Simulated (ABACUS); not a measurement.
**Geometry relaxation, with input and output: GaAs (part 2 of 2)**

The same run, continued: GaAs (F-43m, 2 atoms in the cell); Kohn-Sham DFT of a periodic cell, revTPSS, SG15 ONCV 1.2 PBE, no spin polarisation (ABACUS 3.10.1); cutoff 1319.75 eV, 5×5×5 k-mesh, fermi-dirac of 0.05 eV. The structure derives from an entry of the Crystallography Open Database.

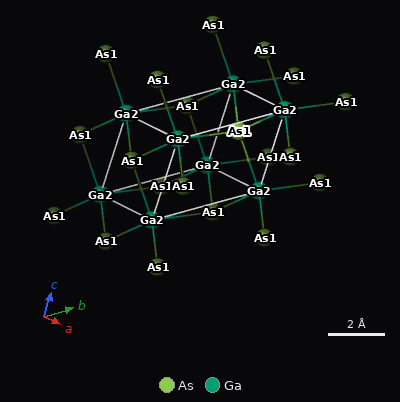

**Figure 1.** The geometry at step 1 of the log (ball-and-stick view of the cell of the calculation, seen slightly off an axis; neighbours outside the cell are drawn fainter; atoms are numbered from 1 in the order of the input).

The program's output, continued
```
----------------------------------------------------------

 PW ALGORITHM --------------- ION=   1  ELEC=   8--------------------------------

 Density error is 1.30806354106e-08
                          Error Threshold = 3.44017965447e-10
----------------------------------------------------------
     Energy           Rydberg                 eV
----------------------------------------------------------
 E_KohnSham     -143.5429799921      -1953.0024357925
 E_Harris       -143.5434578975      -1953.0089380290
 E_Fermi        0.5538349168         7.5353106193
----------------------------------------------------------

 PW ALGORITHM --------------- ION=   1  ELEC=   9--------------------------------

 Density error is 7.63754803148e-10
                          Error Threshold = 7.26701967256e-11
----------------------------------------------------------
     Energy           Rydberg                 eV
----------------------------------------------------------
 E_KohnSham     -143.5429799939      -1953.0024358173
 E_KS(sigma->0) -143.5429781205      -1953.0024103281
 E_Harris       -143.5431262501      -1953.0044257341
 E_band         -4.3734962170        -59.5044687329
 E_one_elec     -82.4766364677       -1122.1522078346
 E_Hartree      52.6819434892        716.7746131671
 E_xc           -20.7381679489       -282.1572501858
 E_Ewald        -93.0101153197       -1265.4675399855
 E_entropy(-TS) -0.0000037468        -0.0000509784
 E_descf        0.0000000000         0.0000000000
 E_exx          0.0000000000         0.0000000000
 E_Fermi        0.5538355138         7.5353187425
----------------------------------------------------------

 charge density convergence is achieved
 final etot is -1953.0024358 eV
 EFERMI = 7.5353187425 eV

 STATE ENERGY(eV) AND OCCUPATIONS    NSPIN == 1
[... levels at 3 further k points ...]

------------------------------------------------------------------------------------------
 TOTAL-FORCE (eV/Angstrom)
------------------------------------------------------------------------------------------
                       As1         0.0000000000         0.0000000000         0.0000000000
                       Ga1         0.0000000000         0.0000000000         0.0000000000
------------------------------------------------------------------------------------------

----------------------------------------------------------------
 TOTAL-STRESS (KBAR)
----------------------------------------------------------------
        11.9066014558         0.0000000000        -0.0000000000
         0.0000000000        11.9066014558        -0.0000000000
         0.0000000000        -0.0000000000        11.9066014558
----------------------------------------------------------------
 TOTAL-PRESSURE: 11.906601 KBAR

 Largest gradient in force is 0.000000 eV/A.
 Threshold is 0.010000 eV/A.

 Largest gradient in stress is 11.906601 kbar.
 Threshold is 0.200000 kbar.

 Relaxation is not converged yet!
CARTESIAN COORDINATES ( UNIT =       7.554689670000 Bohr ).
    atom                   x                   y                   z     mag                  vx                  vy                  vz
tauc_As1            1.0695630759        1.0695630759        1.0695630759  0.0000        0.0000000000        0.0000000000        0.0000000000
tauc_Ga1            0.0000000000        0.0000000000        0.0000000000  0.0000        0.0000000000        0.0000000000        0.0000000000

                          Volume (Bohr^3) = 312.626156
                             Volume (A^3) = 46.326361

 Lattice vectors: (Cartesian coordinate: in unit of a_0)
            +0.000000           +0.713042           +0.713042
            +0.713042           -0.000000           +0.713042
            +0.713042           +0.713042           -0.000000
 Reciprocal vectors: (Cartesian coordinate: in unit of 2 pi/a_0)
            -0.701221           +0.701221           +0.701221
            +0.701221           -0.701221           +0.701221
            +0.701221           +0.701221           -0.701221

 -------------------------------------------
 STEP OF RELAXATION : 2
 -------------------------------------------

[... set-up of the moved cell ...]

 PW ALGORITHM --------------- ION=   2  ELEC=   1--------------------------------
 Notice: Threshold on eigenvalues was too large.
 hsover_error=0.180000 > DRHO=0.000318
 Origin diag ethr = 0.010000
 New diag ethr = 0.000002

 Density error is 0.000018996179
                          Error Threshold = 0.000001765651
----------------------------------------------------------
     Energy           Rydberg                 eV
----------------------------------------------------------
 E_KohnSham     -143.4973824189      -1952.3820489815
 E_Harris       -143.5407101974      -1952.9715536514
 E_Fermi        0.5244230641         7.1351418345
----------------------------------------------------------

[... 2 further cycles ...]
 PW ALGORITHM --------------- ION=   2  ELEC=   4--------------------------------

 Density error is 0.000000007793
                          Error Threshold = 0.000000003841
----------------------------------------------------------
     Energy           Rydberg                 eV
----------------------------------------------------------
 E_KohnSham     -143.5431730460      -1953.0050624251
 E_KS(sigma->0) -143.5431644856      -1953.0049459555
 E_Harris       -143.5426200574      -1952.9975386296
 E_band         -4.7063600602        -64.0333136578
 E_one_elec     -83.7094390095       -1138.9253469123
 E_Hartree      53.1161923354        722.6828718250
 E_xc           -20.7139980500       -281.8284018416
 E_Ewald        -92.2359112011       -1254.9339525570
 E_entropy(-TS) -0.0000171207        -0.0002329392
 E_descf        0.0000000000         0.0000000000
 E_exx          0.0000000000         0.0000000000
 E_Fermi        0.5241275393         7.1311210137
----------------------------------------------------------

 charge density convergence is achieved
 final etot is -1953.00506242509 eV
 EFERMI = 7.13112101372 eV

 STATE ENERGY(eV) AND OCCUPATIONS    NSPIN == 1
[... levels at 3 further k points ...]

------------------------------------------------------------------------------------------
 TOTAL-FORCE (eV/Angstrom)
------------------------------------------------------------------------------------------
                       As1         0.0000000000         0.0000000000         0.0000000000
                       Ga1         0.0000000000         0.0000000000         0.0000000000
------------------------------------------------------------------------------------------

----------------------------------------------------------------
 TOTAL-STRESS (KBAR)
----------------------------------------------------------------
        -4.2574481850        -0.0000000000        -0.0000000000
        -0.0000000000        -4.2574481850         0.0000000000
        -0.0000000000         0.0000000000        -4.2574481850
----------------------------------------------------------------
 TOTAL-PRESSURE: -4.257448 KBAR

 Largest gradient in force is 0.000000 eV/A.
 Threshold is 0.010000 eV/A.

 Largest gradient in stress is 4.257448 kbar.
 Threshold is 0.200000 kbar.

 Relaxation is not converged yet!
CARTESIAN COORDINATES ( UNIT =       7.554689670000 Bohr ).
    atom                   x                   y                   z     mag                  vx                  vy                  vz
tauc_As1            1.0671279529        1.0671279529        1.0671279529  0.0000        0.0000000000        0.0000000000        0.0000000000
tauc_Ga1            0.0000000000        0.0000000000        0.0000000000  0.0000        0.0000000000        0.0000000000        0.0000000000

                          Volume (Bohr^3) = 310.495703
                             Volume (A^3) = 46.010661

 Lattice vectors: (Cartesian coordinate: in unit of a_0)
            +0.000000           +0.711419           +0.711419
            +0.711419           -0.000000           +0.711419
            +0.711419           +0.711419           -0.000000
 Reciprocal vectors: (Cartesian coordinate: in unit of 2 pi/a_0)
            -0.702821           +0.702821           +0.702821
            +0.702821           -0.702821           +0.702821
            +0.702821           +0.702821           -0.702821

 -------------------------------------------
 STEP OF RELAXATION : 3
 -------------------------------------------

[... set-up of the moved cell ...]

 PW ALGORITHM --------------- ION=   3  ELEC=   1--------------------------------
 Notice: Threshold on eigenvalues was too large.
 hsover_error=0.180000 > DRHO=0.000035
 Origin diag ethr = 0.010000
 New diag ethr = 0.000000

 Density error is 0.000014019408
                          Error Threshold = 0.000000194922
----------------------------------------------------------
     Energy           Rydberg                 eV
----------------------------------------------------------
 E_KohnSham     -143.5431900194      -1953.0052933600
 E_Harris       -143.5146843747      -1952.6174541674
 E_Fermi        0.5314383253         7.2305893598
----------------------------------------------------------

[... 2 further cycles ...]
 PW ALGORITHM --------------- ION=   3  ELEC=   4--------------------------------

 Density error is 0.000000005820
                          Error Threshold = 0.000000000403
----------------------------------------------------------
     Energy           Rydberg                 eV
----------------------------------------------------------
 E_KohnSham     -143.5432040418      -1953.0054841448
 E_KS(sigma->0) -143.5431983041      -1953.0054060803
 E_Harris       -143.5434483624      -1953.0088082968
 E_band         -4.6159801230        -62.8036315281
 E_one_elec     -83.3737622244       -1134.3582299492
 E_Hartree      52.9974753558        721.0676444540
 E_xc           -20.7205175931       -281.9171047756
 E_Ewald        -92.4463881048       -1257.7976377450
 E_entropy(-TS) -0.0000114753        -0.0001561290
 E_descf        0.0000000000         0.0000000000
 E_exx          0.0000000000         0.0000000000
 E_Fermi        0.5321488967         7.2402571789
----------------------------------------------------------

 charge density convergence is achieved
 final etot is -1953.00548414478 eV
 EFERMI = 7.24025717887 eV

 STATE ENERGY(eV) AND OCCUPATIONS    NSPIN == 1
 1/3 kpoint (Cartesian) = 0.00000 0.00000 0.00000 (4957 pws)
       1      -7.645637       0.016000
       2      -7.645637       0.016000
       3      -7.645637       0.016000
       4      -7.570590       0.016000
       5      -7.570590       0.016000
       6      -5.835783       0.016000
       7       6.983168       0.015907
       8       6.983168       0.015907
       9       6.983168       0.015907
      10       7.441819       0.000279
      11      10.763841       0.000000
      12      10.763841       0.000000
      13      10.763841       0.000000

 2/3 kpoint (Cartesian) = 0.14056 0.14056 0.14056 (4906 pws)
       1      -7.680321       0.128000
       2      -7.637338       0.128000
       3      -7.637338       0.128000
       4      -7.570332       0.128000
       5      -7.570332       0.128000
       6      -5.377736       0.128000
       7       3.660075       0.128000
       8       6.482925       0.128000
       9       6.482925       0.128000
      10       8.543211       0.000000
      11      11.459494       0.000000
      12      11.459494       0.000000
      13      12.115489       0.000000

 3/3 kpoint (Cartesian) = 0.28113 0.28113 0.28113 (4916 pws)
       1      -7.726819       0.128000
       2      -7.627432       0.128000
       3      -7.627432       0.128000
       4      -7.566946       0.128000
       5      -7.566946       0.128000
       6      -4.336266       0.128000
       7       0.818785       0.128000
       8       5.922042       0.128000
       9       5.922042       0.128000
      10       8.031401       0.000000
      11      11.698066       0.000000
      12      11.698066       0.000000
      13      14.586269       0.000000

------------------------------------------------------------------------------------------
 TOTAL-FORCE (eV/Angstrom)
------------------------------------------------------------------------------------------
                       As1         0.0000000000         0.0000000000         0.0000000000
                       Ga1         0.0000000000         0.0000000000         0.0000000000
------------------------------------------------------------------------------------------

----------------------------------------------------------------
 TOTAL-STRESS (KBAR)
----------------------------------------------------------------
        -0.0463132294         0.0000000000        -0.0000000000
         0.0000000000        -0.0463132294        -0.0000000000
        -0.0000000000        -0.0000000000        -0.0463132294
----------------------------------------------------------------
 TOTAL-PRESSURE: -0.046313 KBAR

 Largest gradient in force is 0.000000 eV/A.
 Threshold is 0.010000 eV/A.

 Largest gradient in stress is 0.046313 kbar.
 Threshold is 0.200000 kbar.

 Relaxation is converged!

 --------------------------------------------
 !FINAL_ETOT_IS -1953.0054841447781655 eV
 --------------------------------------------
```

Trajectory as extended XYZ (Å, eV, eV/Å), 3 frames, from step=0 to step=2
```
2
Lattice="0.0000 2.8268 2.8268 2.8268 0.0000 2.8268 2.8268 2.8268 0.0000" Properties=species:S:1:pos:R:3:forces:R:3 step=0 energy=-1953.00244 pressure_GPa=1.19
As    4.2403    4.2403    4.2403    0.0000   0.0000   0.0000
Ga    0.0000    0.0000    0.0000    0.0000   0.0000   0.0000
2
Lattice="0.0000 2.8506 2.8506 2.8506 -0.0000 2.8506 2.8506 2.8506 -0.0000" Properties=species:S:1:pos:R:3:forces:R:3 step=1 energy=-1953.00506 pressure_GPa=-0.43
As    4.2759    4.2759    4.2759    0.0000   0.0000   0.0000
Ga    0.0000    0.0000    0.0000    0.0000   0.0000   0.0000
2
Lattice="0.0000 2.8441 2.8441 2.8441 -0.0000 2.8441 2.8441 2.8441 -0.0000" Properties=species:S:1:pos:R:3:forces:R:3 step=2 energy=-1953.00548 pressure_GPa=-0.00
As    4.2661    4.2661    4.2661    0.0000   0.0000   0.0000
Ga    0.0000    0.0000    0.0000    0.0000   0.0000   0.0000
```

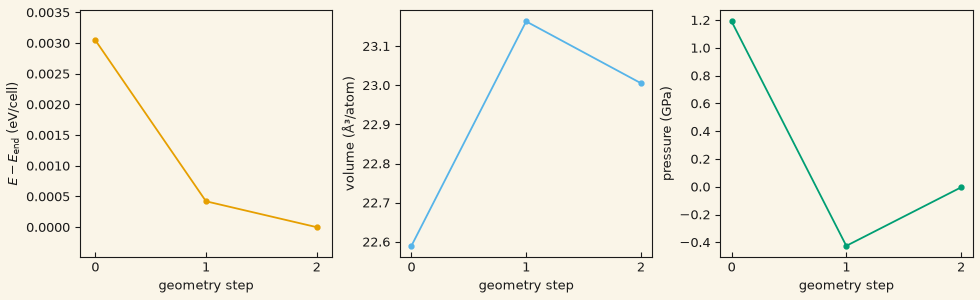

**Figure 2.** Progress of the relaxation, step by step (steps are counted from 0).

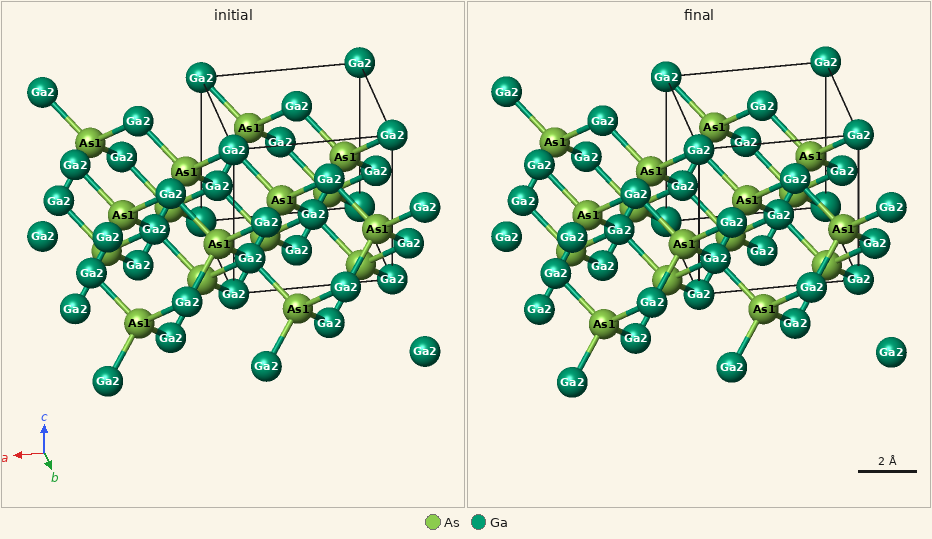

**Figure 3.** Before (left) and after (right) the relaxation, at one scale (ball-and-stick view of the cell 4 times as large as that of the calculation, set on its symmetry axes, repeated 2 × 2 × 1, seen at an oblique angle). After 2 geometry steps the energy has fallen by 3.0 meV per cell of the calculation. All forces vanish by symmetry, so only the cell relaxes. Pressure: 1.19 GPa at the start and 0.00 GPa at the end. No atom moves by more than 0.005 Å relative to the cell. Cell: a = b = c 5.654 → 5.688 Å (+0.6 %). Volume +1.8 %. Among the contacts that change: As1–Ga2 2.448 → 2.463 Å. The space group stays F-43m (No. 216). (Atoms are counted from 1 in the order of the input.)

This output came from the following input.

Input file
```
INPUT_PARAMETERS
suffix              GaAs
calculation         cell-relax
basis_type          pw
pseudo_dir          ./
symmetry            1
dft_functional      MGGA_X_REVTPSS+MGGA_C_REVTPSS
ecutwfc             97
pseudo_rcut         10
nspin               1
nbands              13
ks_solver           dav
smearing_method     fd
smearing_sigma      0.00367493
scf_thr             1e-08
scf_nmax            100
mixing_type         broyden
mixing_beta         0.7
cal_force           1
cal_stress          1
mixing_tau          1
relax_nmax          60
force_thr_ev        0.01
relax_method        cg
out_stru            1
stress_thr          0.2
kpar                4
```

File STRU
```
ATOMIC_SPECIES
As 74.9216 As_ONCV_PBE-1.2.upf
Ga 69.7230 Ga_ONCV_PBE-1.2.upf

LATTICE_CONSTANT
7.5546896700

LATTICE_VECTORS
0.0000000000 0.7071067812 0.7071067812
0.7071067812 0.0000000000 0.7071067812
0.7071067812 0.7071067812 0.0000000000

ATOMIC_POSITIONS
Cartesian

As
0.0
1
1.0606601718 1.0606601718 1.0606601718 1 1 1

Ga
0.0
1
0.0000000000 0.0000000000 0.0000000000 1 1 1
```

File KPT
```
K_POINTS
0
Gamma
5 5 5 0 0 0
```

Launched with:
```bash
OMP_NUM_THREADS=1 mpirun -np 4 abacus > log
```

Results in brief

```json
{"quantity": "outcome", "value": "converged"}
{"quantity": "space group (tolerance 0.01 Å)", "value": "F-43m (216)"}
{"quantity": "electrons treated", "value": "18"}
{"quantity": "free energy", "value": "−1953.0055 eV"}
{"quantity": "Fermi energy", "value": "7.240 eV"}
{"quantity": "gap on the k-point mesh", "value": "0.46 eV"}
{"quantity": "pressure", "value": "0.00 GPa"}
{"quantity": "final volume", "value": "46.01 Å³"}
{"quantity": "largest force (length of the vector) at the end", "value": "under 0.001 eV/Å"}
{"quantity": "final cell", "value": "a = 4.022 Å, b = 4.022 Å, c = 4.022 Å, α = 60.00°, β = 60.00°, γ = 60.00°"}
{"quantity": "hardware", "value": "4 threads of Intel Xeon (Granite Rapids), 16 GiB of memory available, shared host"}
```
